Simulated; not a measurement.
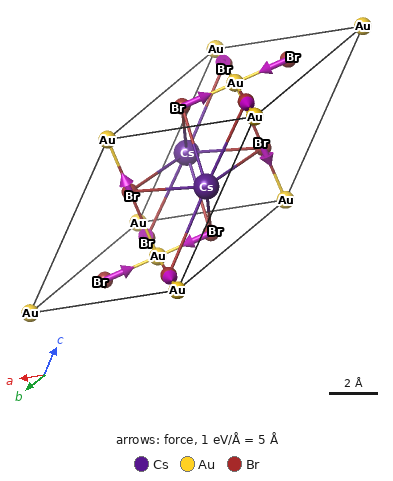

Starting geometry of solid CsAuBr₃ (built on the database structure type) with the computed forces as purple arrows. The picture is a ball-and-stick view of the cell of the calculation, seen from a free direction.

Theory: DFT, PBEsol, plane waves, PAW. Settings: plane-wave cutoff 420 eV; k-point mesh 4 × 4 × 4; occupations fermi dirac; smearing width 0.02 eV; no spin polarisation; cell and atoms relaxed; force threshold 0.005 eV/Å.

### What follows when this structure is relaxed?

It isn't relaxed: the largest force vector, on Br atoms, is 0.28 eV/Å. Measured relative to the changing cell, the final displacements run against the starting forces (cosine between the two patterns −1.00). The largest moves relative to the cell, 0.098 Å, are those of Br atoms. Cs and Au stay in place. The volume changes by −11.4 %, with a = b = c 8.149 → 7.813 Å (−4.1 %), α 121.6° → 121.3°, β 121.6° → 121.3°, γ 87.2° → 87.7°. Some distances before and after: Au–Br 3.114 → 2.928 Å, Br–Cs 4.086 → 3.913 Å, Br–Cs 4.004 → 3.847 Å, Au–Br 2.505 → 2.485 Å. Bond angles that change, for instance: Cs–Br–Cs 165.6° → 168.6°, Cs–Br–Cs 171.4° → 173.5°. The space group stays I4/mmm (No. 139). Over 5 accepted moves (6 points after the start) the energy falls by 21.3 meV per atom. Largest force component: 0.28 eV/Å at the start, 0.00069 eV/Å at the end. The pressure goes from −1.76 to 0.00 GPa. At 1 point the geometry stayed and the basis and grid were re-selected for the new cell (energy shift of 0.4 meV per atom at most each time).

Timing: the PBEsol relaxation behind this (10 atoms in its input) took 25 s on 4 threads of Intel Xeon Platinum 8488C (Sapphire Rapids), with a peak memory of 1.1 GiB. The command was `dft run input.yaml --threads 4 --pin off --max-ram 7372MiB --backend cpu --events-out ev --progress --plain --runs-dir out`. The host was shared, and the program was a development build.
